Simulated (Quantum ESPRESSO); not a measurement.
## Sn: projected density-of-states run (part 1 of 2)

System: Sn (P-1, 1 atom in the cell).
Method: Kohn-Sham DFT of a periodic cell, PW86PBE with D3, spin-orbit coupling, PseudoDojo 0.4 FR PBE stringent, no spin polarisation (Quantum ESPRESSO 7.5).

The structure derives from a Materials Project entry.

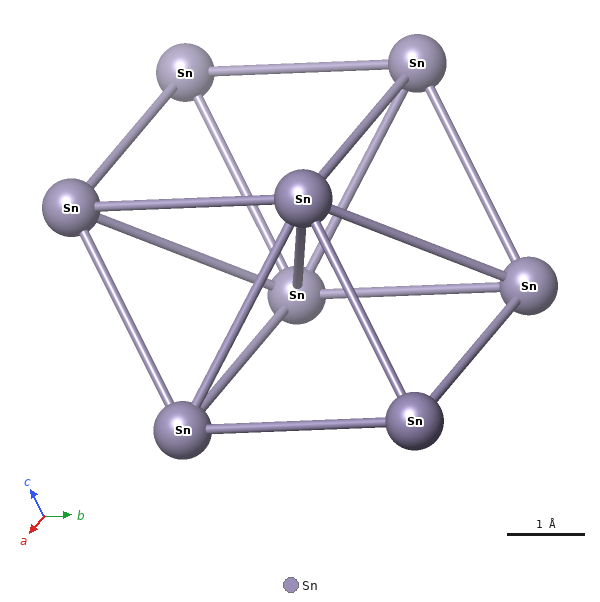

Figure 1. The structure (ball-and-stick view of the cell of the calculation, seen at an oblique angle).

### Input file
```
&CONTROL
  calculation = 'scf'
  prefix = 'pwscf'
  outdir = './tmp'
  pseudo_dir = './pseudo'
  tprnfor = .true.
  tstress = .true.
  disk_io = 'low'
/
&SYSTEM
  ibrav = 0
  nat = 1
  ntyp = 1
  ecutwfc = 102
  nbnd = 36
  input_dft = 'pw86pbe'
  occupations = 'smearing'
  smearing = 'mv'
  degauss = 0.01469973
  noncolin = .true.
  lspinorb = .true.
  vdw_corr = 'grimme-d3'
  dftd3_version = 3
/
&ELECTRONS
  conv_thr = 2d-10
  electron_maxstep = 120
  mixing_beta = 0.5
/
ATOMIC_SPECIES
Sn   118.7100 Sn.upf
CELL_PARAMETERS angstrom
  -1.7437350000    1.7570190000    2.3526020000
   1.7548510000   -1.7729690000    2.3729210000
   1.7128220000    1.7429090000   -2.3647130000
ATOMIC_POSITIONS crystal
Sn     0.0000000000    0.0000000000    0.0000000000
K_POINTS automatic
4 4 4 0 0 0
```

### File nscf.in
```
&CONTROL
  calculation = 'nscf'
  prefix = 'pwscf'
  outdir = './tmp'
  pseudo_dir = './pseudo'
  disk_io = 'low'
/
&SYSTEM
  ibrav = 0
  nat = 1
  ntyp = 1
  ecutwfc = 102
  nbnd = 36
  input_dft = 'pw86pbe'
  occupations = 'tetrahedra_opt'
  noncolin = .true.
  lspinorb = .true.
  vdw_corr = 'grimme-d3'
  dftd3_version = 3
/
&ELECTRONS
  conv_thr = 1d-08
  electron_maxstep = 120
  mixing_beta = 0.5
/
ATOMIC_SPECIES
Sn   118.7100 Sn.upf
CELL_PARAMETERS angstrom
  -1.7437350000    1.7570190000    2.3526020000
   1.7548510000   -1.7729690000    2.3729210000
   1.7128220000    1.7429090000   -2.3647130000
ATOMIC_POSITIONS crystal
Sn     0.0000000000    0.0000000000    0.0000000000
K_POINTS automatic
6 6 6 0 0 0
```

### File projwfc.in
```
&PROJWFC
  prefix = 'pwscf'
  outdir = './tmp'
  filpdos = 'p'
  Emin = -3
  Emax = 22
  DeltaE = 0.05
/
```

Command:
```bash
OMP_NUM_THREADS=1 pw.x -in pw.in > pw.out
OMP_NUM_THREADS=1 pw.x -in nscf.in > nscf.out
OMP_NUM_THREADS=1 projwfc.x -in projwfc.in > projwfc.out
```

### Log
```
This program is part of the open-source Quantum ESPRESSO suite
     for quantum simulation of materials; please cite
         "P. Giannozzi et al., J. Phys.:Condens. Matter 21 395502 (2009);
         "P. Giannozzi et al., J. Phys.:Condens. Matter 29 465901 (2017);
         "P. Giannozzi et al., J. Chem. Phys. 152 154105 (2020);
          URL
     in publications or presentations arising from this work. More details at

     IMPORTANT: XC functional enforced from input :
     Exchange-correlation= PW86PBE
                           (   1   4  21   4   0   0   0)
     Any further DFT definition will be discarded
     Please, verify this is what you really want

     Message from routine setup:
     using ibrav=0 with symmetry is DISCOURAGED, use correct ibrav instead

     G-vector sticks info
     --------------------
     sticks:   dense  smooth     PW     G-vecs:    dense   smooth      PW
     Sum        1359    1359    453                26955    26955    5137

     Using Slab Decomposition

     bravais-lattice index     =            0
     lattice parameter (alat)  =       6.4535  a.u.
     unit-cell volume          =     193.4965 (a.u.)^3
     number of atoms/cell      =            1
     number of atomic types    =            1
     number of electrons       =        22.00
     number of Kohn-Sham states=           36
     kinetic-energy cutoff     =     102.0000  Ry
     charge density cutoff     =     408.0000  Ry
     scf convergence threshold =      2.0E-10
     mixing beta               =       0.5000
     number of iterations used =            8  plain     mixing
     Exchange-correlation= PW86PBE
                           (   1   4  21   4   0   0   0)
     Non magnetic calculation with spin-orbit

     celldm(1)=   6.453481  celldm(2)=   0.000000  celldm(3)=   0.000000
     celldm(4)=   0.000000  celldm(5)=   0.000000  celldm(6)=   0.000000

     crystal axes: (cart. coord. in units of alat)
               a(1) = (  -0.510605   0.514495   0.688895 )
               a(2) = (   0.513860  -0.519166   0.694845 )
               a(3) = (   0.501553   0.510363  -0.692442 )

     reciprocal axes: (cart. coord. in units 2 pi/alat)
               b(1) = (  0.006762  0.978316  0.725965 )
               b(2) = (  0.983212  0.011177  0.720404 )
               b(3) = (  0.993352  0.984522  0.000986 )

     PseudoPot. # 1 for Sn read from file:
     Sn.upf
     Pseudo is Norm-conserving + core correction, Zval = 22.0
     Generated using ONCVPSP code by D. R. Hamann
     Using radial grid of 1668 points, 10 beta functions with:
                l(1) =   0
                l(2) =   0
                l(3) =   1
                l(4) =   1
                l(5) =   1
                l(6) =   1
                l(7) =   2
                l(8) =   2
                l(9) =   2
               l(10) =   2

     atomic species   valence    mass     pseudopotential
     Sn               22.00   118.71000     Sn( 1.00)

      2 Sym. Ops., with inversion, found

   Cartesian axes

     site n.     atom                  positions (alat units)
         1        Sn     tau(   1) = (   0.0000000   0.0000000   0.0000000  )

     --------------------------------------------
     DFT-D3 Dispersion Correction (3-body terms):
     --------------------------------------------
       Reference C6 values for interpolation:

         atom   Coordination number   C6
         Sn         0.000          1255.14
         Sn         0.951          1084.09
         Sn         1.950          1010.83
         Sn         2.926           818.29
         Sn         3.912           672.20

       Values used:

         atom   Coordination number  R0_AB[au]  C6      C8
         Sn         5.031            3.957    672.20  84369.11

         Molecular C6 ( Ry / a.u.^6 ) =       672.20

     number of k points=    36  Marzari-Vanderbilt smearing, width (Ry)=  0.0147
                       cart. coord. in units 2pi/alat
        k(    1) = (   0.0000000   0.0000000   0.0000000), wk =   0.0156250
        k(    2) = (   0.2483381   0.2461304   0.0002466), wk =   0.0312500
        k(    3) = (  -0.4966762  -0.4922608  -0.0004932), wk =   0.0156250
        k(    4) = (   0.2458030   0.0027943   0.1801009), wk =   0.0312500
        k(    5) = (   0.4941411   0.2489246   0.1803475), wk =   0.0312500
        k(    6) = (  -0.2508732  -0.4894665   0.1796077), wk =   0.0312500
        k(    7) = (  -0.0025351  -0.2433361   0.1798543), wk =   0.0312500
        k(    8) = (  -0.4916060  -0.0055885  -0.3602018), wk =   0.0156250
        k(    9) = (  -0.2432679   0.2405419  -0.3599552), wk =   0.0312500
        k(   10) = (  -0.9882823  -0.4978493  -0.3606950), wk =   0.0156250
        k(   11) = (   0.0016906   0.2445790   0.1814912), wk =   0.0312500
        k(   12) = (   0.2500287   0.4907094   0.1817378), wk =   0.0312500
        k(   13) = (  -0.4949857  -0.2476817   0.1809981), wk =   0.0312500
        k(   14) = (  -0.2466475  -0.0015513   0.1812446), wk =   0.0312500
        k(   15) = (   0.2474936   0.2473733   0.3615921), wk =   0.0312500
        k(   16) = (   0.4958317   0.4935037   0.3618387), wk =   0.0312500
        k(   17) = (  -0.2491827  -0.2448875   0.3610990), wk =   0.0312500
        k(   18) = (  -0.0008445   0.0012429   0.3613455), wk =   0.0312500
        k(   19) = (  -0.4899154   0.2389905  -0.1787106), wk =   0.0312500
        k(   20) = (  -0.2415773   0.4851209  -0.1784640), wk =   0.0312500
        k(   21) = (  -0.9865917  -0.2532702  -0.1792038), wk =   0.0312500
        k(   22) = (  -0.7382536  -0.0071399  -0.1789572), wk =   0.0312500
        k(   23) = (  -0.2441124   0.2417848   0.0013903), wk =   0.0312500
        k(   24) = (   0.0042257   0.4879152   0.0016369), wk =   0.0312500
        k(   25) = (  -0.7407887  -0.2504760   0.0008972), wk =   0.0312500
        k(   26) = (  -0.4924506  -0.0043456   0.0011437), wk =   0.0312500
        k(   27) = (  -0.0033812  -0.4891581  -0.3629825), wk =   0.0156250
        k(   28) = (   0.2449570  -0.2430277  -0.3627359), wk =   0.0312500
        k(   29) = (  -0.5000574  -0.9814188  -0.3634756), wk =   0.0156250
        k(   30) = (   0.2424219  -0.4863638  -0.1828816), wk =   0.0312500
        k(   31) = (   0.4907600  -0.2402334  -0.1826350), wk =   0.0312500
        k(   32) = (  -0.2542544  -0.9786246  -0.1833747), wk =   0.0312500
        k(   33) = (  -0.0059163  -0.7324942  -0.1831281), wk =   0.0312500
        k(   34) = (  -0.4949872  -0.4947466  -0.7231843), wk =   0.0156250
        k(   35) = (  -0.2466491  -0.2486162  -0.7229377), wk =   0.0312500
        k(   36) = (  -0.9916634  -0.9870074  -0.7236774), wk =   0.0156250

     Dense  grid:    26955 G-vectors     FFT dimensions: (  45,  45,  45)

     Initial potential from superposition of free atoms

     starting charge      21.9984, renormalised to      22.0000
     Starting wfcs are   26 randomized atomic wfcs +   10 random wfcs

     Self-consistent Calculation

     iteration #  1     ecut=   102.00 Ry     beta= 0.50
     Davidson diagonalization with overlap
     ethr =  1.00E-02,  avg # of iterations =  6.4

     Threshold (ethr) on eigenvalues was too large:
     Diagonalizing with lowered threshold

     Davidson diagonalization with overlap
     ethr =  7.83E-06,  avg # of iterations =  7.8

     total energy              =    -443.16784273 Ry
     estimated scf accuracy    <       0.00164165 Ry

     iteration #  2     ecut=   102.00 Ry     beta= 0.50
     Davidson diagonalization with overlap
     ethr =  7.46E-06,  avg # of iterations =  2.0

     total energy              =    -443.16788058 Ry
     estimated scf accuracy    <       0.00025840 Ry

     iteration #  3     ecut=   102.00 Ry     beta= 0.50
     Davidson diagonalization with overlap
     ethr =  1.17E-06,  avg # of iterations =  2.0

     total energy              =    -443.16789499 Ry
     estimated scf accuracy    <       0.00000986 Ry

     iteration #  4     ecut=   102.00 Ry     beta= 0.50
     Davidson diagonalization with overlap
     ethr =  4.48E-08,  avg # of iterations =  2.0

     total energy              =    -443.16789649 Ry
     estimated scf accuracy    <       0.00000034 Ry

     iteration #  5     ecut=   102.00 Ry     beta= 0.50
     Davidson diagonalization with overlap
     ethr =  1.55E-09,  avg # of iterations =  2.0

     total energy              =    -443.16789660 Ry
     estimated scf accuracy    <       0.00000010 Ry

     iteration #  6     ecut=   102.00 Ry     beta= 0.50
     Davidson diagonalization with overlap
     ethr =  4.77E-10,  avg # of iterations =  2.0

     total energy              =    -443.16789663 Ry
     estimated scf accuracy    <       0.00000001 Ry

     iteration #  7     ecut=   102.00 Ry     beta= 0.50
     Davidson diagonalization with overlap
     ethr =  5.30E-11,  avg # of iterations =  2.0

     End of self-consistent calculation

          k = 0.0000 0.0000 0.0000 (  3385 PWs)   bands (ev):

  -117.0908-117.0908 -78.1485 -78.1485 -70.5800 -70.5800 -70.5742 -70.5742
    -9.7596  -9.7596  -9.7496  -9.7496  -8.7457  -8.7457  -8.7010  -8.7010
    -8.6963  -8.6963   1.6389   1.6389  18.8416  18.8416  19.8417  19.8417
    20.0029  20.0029  23.1694  23.1694  23.7623  23.7623  24.0193  24.0193
    24.1584  24.1584  25.5916  25.5916

          k = 0.2483 0.2461 0.0002 (  3378 PWs)   bands (ev):

  -117.0908-117.0908 -78.1489 -78.1489 -70.5809 -70.5809 -70.5748 -70.5748
    -9.7466  -9.7466  -9.7280  -9.7280  -8.7271  -8.7271  -8.6968  -8.6968
    -8.6570  -8.6570   3.2550   3.2550  15.0958  15.0958  16.0095  16.0095
    16.5024  16.5024  19.5183  19.5183  20.0117  20.0117  28.3942  28.3942
    29.7029  29.7029  30.2430  30.2430

          k =-0.4967-0.4923-0.0005 (  3358 PWs)   bands (ev):

  -117.0907-117.0907 -78.1493 -78.1493 -70.5818 -70.5818 -70.5755 -70.5755
    -9.7408  -9.7408  -9.7096  -9.7096  -8.7253  -8.7253  -8.6877  -8.6877
    -8.5968  -8.5968   7.3280   7.3280   8.9473   8.9473  14.1672  14.1672
    14.7581  14.7581  17.7436  17.7436  18.2483  18.2483  32.1021  32.1021
    32.6715  32.6715  34.7213  34.7214

          k = 0.2458 0.0028 0.1801 (  3378 PWs)   bands (ev):

  -117.0908-117.0908 -78.1488 -78.1488 -70.5807 -70.5807 -70.5747 -70.5747
    -9.7512  -9.7512  -9.7301  -9.7301  -8.7266  -8.7266  -8.7037  -8.7037
    -8.6668  -8.6668   2.8643   2.8643  13.2919  13.2919  18.0848  18.0848
    18.8288  18.8288  21.8305  21.8305  23.6923  23.6923  24.2434  24.2434
    25.3649  25.3649  27.0623  27.0625

          k = 0.4941 0.2489 0.1803 (  3360 PWs)   bands (ev):

  -117.0907-117.0907 -78.1492 -78.1492 -70.5815 -70.5815 -70.5754 -70.5754
    -9.7377  -9.7377  -9.7113  -9.7113  -8.7201  -8.7201  -8.6825  -8.6825
    -8.6326  -8.6326   5.9190   5.9190   9.9952   9.9952  13.2265  13.2265
    15.7799  15.7799  19.1623  19.1623  23.7554  23.7554  26.3597  26.3597
    28.2981  28.2981  30.0350  30.0350

          k =-0.2509-0.4895 0.1796 (  3368 PWs)   bands (ev):

  -117.0907-117.0907 -78.1492 -78.1492 -70.5815 -70.5815 -70.5754 -70.5754
    -9.7379  -9.7379  -9.7117  -9.7117  -8.7197  -8.7197  -8.6828  -8.6828
    -8.6343  -8.6343   5.8540   5.8540  10.0018  10.0018  13.2648  13.2648
    15.8182  15.8182  19.1700  19.1700  23.8481  23.8481  26.6101  26.6101
    28.3279  28.3279  30.3332  30.3332

          k =-0.0025-0.2433 0.1799 (  3376 PWs)   bands (ev):

  -117.0908-117.0908 -78.1488 -78.1488 -70.5806 -70.5806 -70.5747 -70.5747
    -9.7519  -9.7519  -9.7303  -9.7303  -8.7275  -8.7275  -8.7045  -8.7045
    -8.6663  -8.6663   2.8439   2.8439  13.1632  13.1632  18.2227  18.2227
    18.9170  18.9170  21.9312  21.9312  23.8011  23.8011  24.3058  24.3058
    25.3637  25.3637  27.0270  27.0276

          k =-0.4916-0.0056-0.3602 (  3364 PWs)   bands (ev):

  -117.0907-117.0907 -78.1491 -78.1491 -70.5813 -70.5813 -70.5752 -70.5752
    -9.7479  -9.7479  -9.7097  -9.7097  -8.7364  -8.7364  -8.6794  -8.6794
    -8.6319  -8.6319   5.6634   5.6634   8.0586   8.0586  17.3134  17.3134
    18.2320  18.2320  21.8762  21.8762  22.4742  22.4742  22.5798  22.5798
    23.5205  23.5205  31.5643  31.5644

          k =-0.2433 0.2405-0.3600 (  3362 PWs)   bands (ev):

  -117.0907-117.0907 -78.1491 -78.1491 -70.5812 -70.5812 -70.5753 -70.5753
    -9.7400  -9.7400  -9.7149  -9.7149  -8.7136  -8.7136  -8.6871  -8.6871
    -8.6535  -8.6535   4.8191   4.8191  11.5923  11.5923  12.4783  12.4783
    17.5531  17.5531  20.8715  20.8715  25.1684  25.1684  25.5648  25.5648
    26.7643  26.7643  27.4951  27.4951

          k =-0.9883-0.4978-0.3607 (  3370 PWs)   bands (ev):

  -117.0907-117.0907 -78.1491 -78.1491 -70.5813 -70.5813 -70.5752 -70.5752
    -9.7488  -9.7488  -9.7103  -9.7103  -8.7370  -8.7370  -8.6807  -8.6807
    -8.6331  -8.6331   5.5654   5.5654   8.0354   8.0354  17.4562  17.4562
    18.3484  18.3484  22.0447  22.0447  22.6205  22.6205  22.6718  22.6718
    23.4878  23.4878  31.2731  31.2731

          k = 0.0017 0.2446 0.1815 (  3373 PWs)   bands (ev):

  -117.0908-117.0908 -78.1488 -78.1488 -70.5807 -70.5807 -70.5747 -70.5747
    -9.7504  -9.7504  -9.7308  -9.7308  -8.7253  -8.7253  -8.7046  -8.7046
    -8.6674  -8.6674   2.8629   2.8629  13.2832  13.2832  18.1346  18.1346
    18.8180  18.8180  21.8246  21.8246  23.7296  23.7296  24.2937  24.2937
    25.2788  25.2788  26.8313  26.8313

          k = 0.2500 0.4907 0.1817 (  3365 PWs)   bands (ev):

  -117.0907-117.0907 -78.1492 -78.1492 -70.5816 -70.5816 -70.5753 -70.5753
    -9.7360  -9.7360  -9.7125  -9.7125  -8.7174  -8.7174  -8.6836  -8.6836
    -8.6348  -8.6348   5.8919   5.8919  10.0911  10.0911  13.2411  13.2411
    15.6441  15.6441  19.0086  19.0086  24.1148  24.1148  26.5350  26.5350
    28.2094  28.2094  30.4024  30.4024

          k =-0.4950-0.2477 0.1810 (  3361 PWs)   bands (ev):

  -117.0907-117.0907 -78.1492 -78.1492 -70.5816 -70.5816 -70.5754 -70.5754
    -9.7361  -9.7361  -9.7120  -9.7120  -8.7177  -8.7177  -8.6836  -8.6836
    -8.6335  -8.6335   5.9368   5.9368  10.0883  10.0883  13.2144  13.2144
    15.6093  15.6093  19.0092  19.0092  24.0433  24.0433  26.2790  26.2790
    28.2668  28.2668  30.1933  30.1933

          k =-0.2466-0.0016 0.1812 (  3376 PWs)   bands (ev):

  -117.0908-117.0908 -78.1488 -78.1488 -70.5807 -70.5807 -70.5747 -70.5747
    -9.7503  -9.7503  -9.7303  -9.7303  -8.7253  -8.7253  -8.7035  -8.7035
    -8.6675  -8.6675   2.8773   2.8773  13.3743  13.3743  18.0170  18.0170
    18.7730  18.7730  21.7504  21.7504  23.6244  23.6244  24.2581  24.2581
    25.3056  25.3056  27.0647  27.0658

          k = 0.2475 0.2474 0.3616 (  3365 PWs)   bands (ev):
```

Run time: the Quantum ESPRESSO run behind this needed 6.9 min of wall time on one thread of Arm Neoverse V1. The host was shared with other jobs.
